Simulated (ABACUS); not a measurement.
Electronic-structure run, with input and output: NiI$_{2}$

NiI$_{2}$ (R-3m, 3 atoms in the cell), computed with Kohn-Sham DFT of a periodic cell, PBE, PseudoDojo NC SR 0.5 PBE standard, spin-polarised (ABACUS 3.10.1).

The structure derives from an entry of the Crystallography Open Database. It belongs to a series of runs on one base structure; here: bands on the converged density.

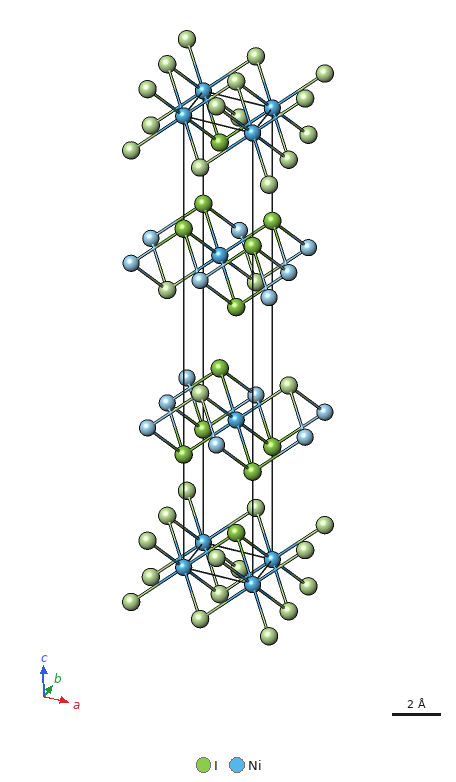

Fig. 1: The structure as given in the input (ball-and-stick view of the cell 3 times as large as that of the calculation, set on its symmetry axes, seen slightly off an axis; neighbours outside the cell are drawn fainter). Near neighbours in the crystal (not all of them lie inside the picture): I has 3 Ni at 2.78 Å; Ni has 6 I at 2.78 Å.

Key numbers:

- outcome: converged
- space group (tolerance 0.01 Å): R-3m (166)
- electrons treated: 32
- Fermi energy of the self-consistent step: 7.606 eV
- gap on the band path: 0.42 eV
- net moment of the cell: −2.00 μB
- integrated absolute moment: 2.00 μB
- hardware: 4 threads of AMD EPYC (Zen 4), 16 GiB of memory available, shared host
- wall time: 1.9 s (CPU time 6.9 s)
- peak memory: 0.64 GiB

Remarks:

Settings noted for this run: bands on the converged density. The settings depart from the standard set-up of this series, which can bear on the numbers. Points of doubt noted for this run: home made orbitals.

The input:
```
INPUT_PARAMETERS
suffix              NiI2
calculation         nscf
basis_type          lcao
pseudo_dir          ./
orbital_dir         ./
symmetry            -1
dft_functional      pbe
ecutwfc             100.0
pseudo_rcut         10
nspin               2
nbands              18
ks_solver           genelpa
smearing_method     fd
smearing_sigma      0.00367493
scf_thr             1e-07
scf_nmax            100
mixing_type         broyden
mixing_beta         0.4
init_chg            file
out_band            1
```

File STRU:
```
ATOMIC_SPECIES
I 126.9045 I.upf
Ni 58.6934 Ni.upf

NUMERICAL_ORBITAL
I_confined-atom_8au_1s1p.orb
Ni_confined-atom_7au_2s1p1d.orb

LATTICE_CONSTANT
1.8897261246

LATTICE_VECTORS
1.9460000000 1.1235236238 6.5446666667
-1.9460000000 1.1235236238 6.5446666667
0.0000000000 -2.2470472477 6.5446666667

ATOMIC_POSITIONS
Direct

I
0.0
2
0.7500000000 0.7500000000 0.7500000000 1 1 1 mag 0
0.2500000000 0.2500000000 0.2500000000 1 1 1 mag 0

Ni
0.0
1
0.0000000000 0.0000000000 0.0000000000 1 1 1 mag 1
```

File KPT:
```
K_POINTS
13
Line
0.00000000 0.00000000 0.00000000 10 // G
0.50000000 0.00000000 0.00000000 10 // L
0.50000000 0.18631375 -0.18631375 1 // B1
0.81368625 0.50000000 0.18631375 10 // B
0.50000000 0.50000000 0.50000000 10 // Z
0.00000000 0.00000000 0.00000000 10 // G
0.34315688 0.00000000 -0.34315688 1 // X
0.65684312 0.34315688 0.00000000 10 // Q
0.50000000 0.50000000 0.00000000 10 // F
0.65684312 0.65684312 0.18631375 10 // P1
0.50000000 0.50000000 0.50000000 1 // Z
0.50000000 0.00000000 0.00000000 10 // L
0.81368625 0.34315688 0.34315688 1 // P
```

Run as:
```bash
OMP_NUM_THREADS=1 mpirun -np 4 abacus > log
```

The program's output:
```
ABACUS v3.10.1

               Atomic-orbital Based Ab-initio Computation at UStc

 ------------------------------------------------------------------------------------

 READING GENERAL INFORMATION
                           global_out_dir = OUT.NiI2/
                           global_in_card = INPUT
                               pseudo_dir = ./
                              orbital_dir = ./
                                    DSIZE = 4
                                    GSIZE = 1

 READING UNITCELL INFORMATION
                                    ntype = 2
                  lattice constant (Bohr) = 1.88973
              lattice constant (Angstrom) = 1

 READING ATOM TYPE 1
                               atom label = I
                      L=0, number of zeta = 1
                      L=1, number of zeta = 1
             number of atom for this type = 2
               magnetization of element 1 = 0

 READING ATOM TYPE 2
                               atom label = Ni
                      L=0, number of zeta = 2
                      L=1, number of zeta = 1
                      L=2, number of zeta = 1
             number of atom for this type = 1
               magnetization of element 2 = 1

                        TOTAL ATOM NUMBER = 3
DIRECT COORDINATES
    atom                   x                   y                   z     mag                  vx                  vy                  vz
taud_I1            0.7500000000        0.7500000000        0.7500000000  0.0000        0.0000000000        0.0000000000        0.0000000000
taud_I2            0.2500000000        0.2500000000        0.2500000000  0.0000        0.0000000000        0.0000000000        0.0000000000
taud_Ni1            0.0000000000        0.0000000000        0.0000000000  1.0000        0.0000000000        0.0000000000        0.0000000000

                          Volume (Bohr^3) = 579.376
                             Volume (A^3) = 85.8545

 Lattice vectors: (Cartesian coordinate: in unit of a_0)
               +1.946            +1.12352            +6.54467
               -1.946            +1.12352            +6.54467
                   +0            -2.24705            +6.54467
 Reciprocal vectors: (Cartesian coordinate: in unit of 2 pi/a_0)
            +0.256937           +0.148343          +0.0509321
            -0.256937           +0.148343          +0.0509321
                   +0           -0.296686          +0.0509321
 The esolver type has been set to : ksdft_lcao

                PAO radial cut off (Bohr) = 10

 Read in pseudopotential file is I.upf
                     pseudopotential type = NC
          exchange-correlation functional = PBE
                 nonlocal core correction = 1
                        valence electrons = 7
                                     lmax = 3
                           number of zeta = 2
                     number of projectors = 8
                           L of projector = 0
                           L of projector = 0
                           L of projector = 1
                           L of projector = 1
                           L of projector = 2
                           L of projector = 2
                           L of projector = 3
                           L of projector = 3
                PAO radial cut off (Bohr) = 10

 Read in pseudopotential file is Ni.upf
                     pseudopotential type = NC
          exchange-correlation functional = PBE
                 nonlocal core correction = 1
                        valence electrons = 18
                                     lmax = 2
                           number of zeta = 4
                     number of projectors = 6
                           L of projector = 0
                           L of projector = 0
                           L of projector = 1
                           L of projector = 1
                           L of projector = 2
                           L of projector = 2
     initial pseudo atomic orbital number = 18
 The readin total magnetization is 1

 SETUP THE ELECTRONS NUMBER
             electron number of element I = 7
       total electron number of element I = 14
            electron number of element Ni = 18
      total electron number of element Ni = 18
            AUTOSET number of electrons:  = 32
                           occupied bands = 16
                                   NLOCAL = 18
                                   NBANDS = 18
                                   NBANDS = 18
                                   NLOCAL = 18

%%%%%%%%%%%%%%%%%%%%%%%%%%%%%%%%%%%%%%%%%%%%%%%%%%%%%%%%%%%%%%%%%%%%%%%%%%%%%%%%%%%%%%%%%%%%%%%%%%%%%%%%%%
 Warning: the number of valence electrons in pseudopotential > 10 for Ni: [Ar] 3d8 4s2
 Pseudopotentials with additional electrons can yield (more) accurate outcomes, but may be less efficient.
 If you're confident that your chosen pseudopotential is appropriate, you can safely ignore this warning.
%%%%%%%%%%%%%%%%%%%%%%%%%%%%%%%%%%%%%%%%%%%%%%%%%%%%%%%%%%%%%%%%%%%%%%%%%%%%%%%%%%%%%%%%%%%%%%%%%%%%%%%%%%

 SETUP THE PLANE WAVE BASIS
 energy cutoff for charge/potential (unit:Ry) = 400
            fft grid for charge/potential = [ 90, 90, 90 ]
                        fft grid division = [ 3, 3, 3 ]
        big fft grid for charge/potential = [ 30, 30, 30 ]
                                     nbxx = 7200
                                     nrxx = 194400

 SETUP PLANE WAVES FOR CHARGE/POTENTIAL
                    number of plane waves = 78337
                         number of sticks = 2941

 PARALLEL PW FOR CHARGE/POTENTIAL
     PROC   COLUMNS(POT)             PW
        1            735          19584
        2            735          19585
        3            736          19584
        4            735          19584
 --------------- sum -------------------
        4           2941          78337
                            number of |g| = 5179
                                  max |g| = 36.1792
                                  min |g| = 0

----------- Double Check Mixing Parameters Begin ------------
mixing_type: broyden
mixing_beta: 0.4
mixing_gg0: 1
mixing_gg0_min: 0.1
mixing_beta_mag: 1.6
mixing_gg0_mag: 0
mixing_ndim: 8
----------- Double Check Mixing Parameters End ------------

 SETUP K-POINTS
                                    nspin = 2
                                   nkstot = 94
K-POINTS DIRECT COORDINATES
 KPOINTS    DIRECT_X    DIRECT_Y    DIRECT_Z  WEIGHT
       1  0.00000000  0.00000000  0.00000000  1.0000
       2  0.05000000  0.00000000  0.00000000  1.0000
       3  0.10000000  0.00000000  0.00000000  1.0000
       4  0.15000000  0.00000000  0.00000000  1.0000
       5  0.20000000  0.00000000  0.00000000  1.0000
       6  0.25000000  0.00000000  0.00000000  1.0000
       7  0.30000000  0.00000000  0.00000000  1.0000
       8  0.35000000  0.00000000  0.00000000  1.0000
       9  0.40000000  0.00000000  0.00000000  1.0000
      10  0.45000000  0.00000000  0.00000000  1.0000
      11  0.50000000  0.00000000  0.00000000  1.0000
      12  0.50000000  0.01863137 -0.01863137  1.0000
      13  0.50000000  0.03726275 -0.03726275  1.0000
      14  0.50000000  0.05589412 -0.05589412  1.0000
      15  0.50000000  0.07452550 -0.07452550  1.0000
      16  0.50000000  0.09315688 -0.09315688  1.0000
      17  0.50000000  0.11178825 -0.11178825  1.0000
      18  0.50000000  0.13041962 -0.13041962  1.0000
      19  0.50000000  0.14905100 -0.14905100  1.0000
      20  0.50000000  0.16768237 -0.16768237  1.0000
      21  0.50000000  0.18631375 -0.18631375  1.0000
      22  0.81368625  0.50000000  0.18631375  1.0000
      23  0.78231763  0.50000000  0.21768237  1.0000
      24  0.75094900  0.50000000  0.24905100  1.0000
      25  0.71958038  0.50000000  0.28041963  1.0000
      26  0.68821175  0.50000000  0.31178825  1.0000
      27  0.65684312  0.50000000  0.34315687  1.0000
      28  0.62547450  0.50000000  0.37452550  1.0000
      29  0.59410588  0.50000000  0.40589412  1.0000
      30  0.56273725  0.50000000  0.43726275  1.0000
[... 64 further k points ...]

           k-point number in this process = 94
       minimum distributed K point number = 94
                             nks(nspin=2) = 188
                          nkstot(nspin=2) = 188

[... K-POINTS CARTESIAN COORDINATES: 188 rows ...]

[... K-POINTS DIRECT COORDINATES: 188 rows ...]

 SETUP PLANE WAVES FOR WAVE FUNCTIONS
     energy cutoff for wavefunc (unit:Ry) = 100
              fft grid for wave functions = [ 90, 90, 90 ]
                    number of plane waves = 11651
                         number of sticks = 831

 PARALLEL PW FOR WAVE FUNCTIONS
     PROC   COLUMNS(POT)             PW
        1            208           2913
        2            208           2913
        3            208           2913
        4            207           2912
 --------------- sum -------------------
        4            831          11651

 SET NONLOCAL PSEUDOPOTENTIAL PROJECTORS
 SET NONLOCAL PSEUDOPOTENTIAL PROJECTORS
 max number of nonlocal projetors among all species is 8

 -------------------------------------------
 NONSELF-CONSISTENT
 -------------------------------------------

 SETUP SEARCHING RADIUS FOR PROGRAM TO SEARCH ADJACENT ATOMS
                  longest orb rcut (Bohr) = 8
   longest nonlocal projector rcut (Bohr) = 2.3
                     search radius (Bohr) = 20.6
              searching radius is (Bohr)) = 20.6
         searching radius unit is (Bohr)) = 1.89
                         PeriodicBoundary = 1
                        Radius(unit:lat0) = 10.9
                                   glayer = [ 5, 5, 5 ]
                             glayer_minus = [ 4, 4, 4 ]

Find the coordinate range of the input atom(unit:lat0).
                                  min_tau = [ -15.6, -18, -78.5 ]
                                  max_tau = [ 15.6, 18, 93.3 ]
                                BoxNumber = [ 9, 9, 9 ]

 SETUP EXTENDED REAL SPACE GRID FOR GRID INTEGRATION
                          real space grid = [ 90, 90, 90 ]
                 big cell numbers in grid = [ 30, 30, 30 ]
             meshcell numbers in big cell = [ 3, 3, 3 ]
                        extended fft grid = [ 39, 39, 39 ]
                dimension of extened grid = [ 109, 109, 109 ]
                            UnitCellTotal = 125
              Atom number in sub-FFT-grid = 3
    Local orbitals number in sub-FFT-grid = 18
                                ParaV.nnr = 2487
                                 init_chg = file
 try to read charge from file
 Read in the charge density: OUT.NiI2//NiI2-CHARGE-DENSITY.restart

 LCAO ALGORITHM --------------- ION=   1  ELEC=   1--------------------------------
[... levels at 188 k points of this process ...]

          total magnetism (Bohr mag/cell) = -1.99914
       absolute magnetism (Bohr mag/cell) = 1.99914
                        nelec for spin up = 15.0004
                      nelec for spin down = 16.9996

 Density error is 0.00000000000
----------------------------------------------------------
     Energy           Rydberg                 eV
----------------------------------------------------------
 E_KohnSham     -387.0062311973      -5265.4899057892
 E_KS(sigma->0) -387.0062090251      -5265.4896041199
 E_Harris       -387.0062311973      -5265.4899057892
 E_band         -32.5945499750       -443.4716034052
 E_one_elec     -350.4636918285      -4768.3031509834
 E_Hartree      188.0018822453       2557.8968332616
 E_xc           -59.5643110809       -810.4140281442
 E_Ewald        -164.9800661888      -2244.6689565846
 E_entropy(-TS) -0.0000443446        -0.0006033386
 E_descf        0.0000000000         0.0000000000
 E_exx          0.0000000000         0.0000000000
 E_Fermi        0.5628505863         7.6579750963
----------------------------------------------------------

 charge density convergence is achieved
 final etot is -5265.4899058 eV
 EFERMI = 7.6579750963 eV

 STATE ENERGY(eV) AND OCCUPATIONS    NSPIN == 2
SPIN UP :
 1/94 kpoint (Cartesian) = 0.0000 0.0000 0.0000 (2445 pws)
       1       -93.8675      0.0106383
       2       -54.4746      0.0106383
       3       -54.4464      0.0106383
       4       -54.4464      0.0106383
       5       -6.62903      0.0106383
       6       -5.33381      0.0106383
       7        1.87490      0.0106383
       8        5.05253      0.0106383
       9        5.05253      0.0106383
      10        6.40608      0.0106383
      11        6.40608      0.0106383
      12        6.45301      0.0106383
      13        6.73574      0.0106383
      14        6.81308      0.0106383
      15        6.81308      0.0106383
      16        8.47721    8.14896e-10
      17        8.47721    8.14896e-10
      18        11.0569    3.19278e-32

 2/94 kpoint (Cartesian) = 0.012847 0.0074171 0.0025466 (2453 pws)
       1       -93.8675      0.0106383
       2       -54.4746      0.0106383
       3       -54.4464      0.0106383
       4       -54.4464      0.0106383
       5       -6.60668      0.0106383
       6       -5.32508      0.0106383
       7        1.90406      0.0106383
       8        4.99545      0.0106383
       9        5.05294      0.0106383
      10        6.29497      0.0106383
      11        6.34762      0.0106383
      12        6.43075      0.0106383
      13        6.71154      0.0106383
      14        6.76753      0.0106383
      15        6.83717      0.0106383
      16        8.42862    2.15336e-09
      17        8.46401    1.06111e-09
      18        11.1846    2.48357e-33

 3/94 kpoint (Cartesian) = 0.025694 0.014834 0.0050932 (2446 pws)
       1       -93.8676      0.0106383
       2       -54.4746      0.0106383
       3       -54.4466      0.0106383
       4       -54.4465      0.0106383
       5       -6.54047      0.0106383
       6       -5.29953      0.0106383
       7        1.99020      0.0106383
       8        4.83285      0.0106383
       9        5.05348      0.0106383
      10        5.86802      0.0106383
      11        6.21077      0.0106383
      12        6.41880      0.0106383
      13        6.61865      0.0106383
      14        6.75578      0.0106383
      15        6.87376      0.0106383
      16        8.31321    2.16568e-08
      17        8.42875    2.14788e-09
      18        11.4760    7.31707e-36

 4/94 kpoint (Cartesian) = 0.038541 0.022251 0.0076398 (2436 pws)
       1       -93.8677      0.0106383
       2       -54.4746      0.0106383
       3       -54.4467      0.0106383
       4       -54.4465      0.0106383
       5       -6.43289      0.0106383
       6       -5.25921      0.0106383
       7        2.12817      0.0106383
       8        4.58224      0.0106383
       9        5.05202      0.0106383
      10        5.26243      0.0106383
      11        6.04354      0.0106383
      12        6.39730      0.0106383
      13        6.48966      0.0106383
      14        6.74396      0.0106383
      15        6.88416      0.0106383
      16        8.20319    1.95507e-07
      17        8.38235    5.43278e-09
      18        11.7623    2.38502e-38

 5/94 kpoint (Cartesian) = 0.051387 0.029669 0.010186 (2438 pws)
       1       -93.8679      0.0106383
       2       -54.4746      0.0106383
       3       -54.4470      0.0106383
       4       -54.4466      0.0106383
       5       -6.28832      0.0106383
       6       -5.20816      0.0106383
       7        2.30419      0.0106383
       8        4.25332      0.0106383
       9        4.64009      0.0106383
      10        5.04493      0.0106383
      11        5.87397      0.0106383
      12        6.23809      0.0106383
      13        6.41690      0.0106383
      14        6.73159      0.0106383
      15        6.85740      0.0106383
      16        8.14772    5.92916e-07
      17        8.33698    1.34627e-08
      18        11.9214    9.89277e-40

 6/94 kpoint (Cartesian) = 0.064234 0.037086 0.012733 (2439 pws)
       1       -93.8681      0.0106383
       2       -54.4746      0.0106383
       3       -54.4473      0.0106383
       4       -54.4467      0.0106383
       5       -6.11340      0.0106383
       6       -5.15293      0.0106383
       7        2.47628      0.0106383
       8        3.85056      0.0106383
       9        4.13326      0.0106383
      10        5.02743      0.0106383
      11        5.72190      0.0106383
      12        5.97182      0.0106383
      13        6.40313      0.0106383
      14        6.71566      0.0106383
      15        6.79874      0.0106383
      16        8.13761    7.25730e-07
      17        8.30067    2.78269e-08
      18        11.9062    1.34003e-39

[... levels at 182 further k points ...]

 --------------------------------------------
 !FINAL_ETOT_IS -5265.489905789218 eV
 --------------------------------------------

 Output bands in file: OUT.NiI2/BANDS_1.dat

 Output bands in file: OUT.NiI2/BANDS_2.dat
```

Standard output:
```
ABACUS v3.10.1

               Atomic-orbital Based Ab-initio Computation at UStc

%%%%%%%%%%%%%%%%%%%%%%%%%%%%%%%%%%%%%%%%%%%%%%%%%%%%%%%%%%%%%%%%%%%%%%%%%%%%%%%%%%%%%%%%%%%%%%%%%%%%%%%%%
 Warning: the number of valence electrons in pseudopotential > 10 for Ni: [Ar] 3d8 4s2
 Pseudopotentials with additional electrons can yield (more) accurate outcomes, but may be less efficient.
 If you're confident that your chosen pseudopotential is appropriate, you can safely ignore this warning.
%%%%%%%%%%%%%%%%%%%%%%%%%%%%%%%%%%%%%%%%%%%%%%%%%%%%%%%%%%%%%%%%%%%%%%%%%%%%%%%%%%%%%%%%%%%%%%%%%%%%%%%%%

 UNIFORM GRID DIM        : 90 * 90 * 90
 UNIFORM GRID DIM(BIG)   : 30 * 30 * 30
 ---------------------------------------------------------
 ---------------------------------------------------------
 SPIN    KPOINTS         PROCESSORS  THREADS     NBASE
 2       188             4           4           18
 ---------------------------------------------------------
 Use Systematically Improvable Atomic bases
 ---------------------------------------------------------
 ELEMENT ORBITALS        NBASE       NATOM       XC
 I       1s1p-8au        4           2
 Ni      2s1p1d-7au      10          1
 ---------------------------------------------------------
 Initial plane wave basis and FFT box
 ---------------------------------------------------------
 -------------------------------------------
 NONSELF-CONSISTENT :
 -------------------------------------------
 START CHARGE      : file
 ITER      TMAG       AMAG        ETOT/eV          EDIFF/eV         DRHO     TIME/s
 GE1     -2.00e+00   2.00e+00  -5.26548991e+03   0.00000000e+00   0.0000e+00   0.70
```
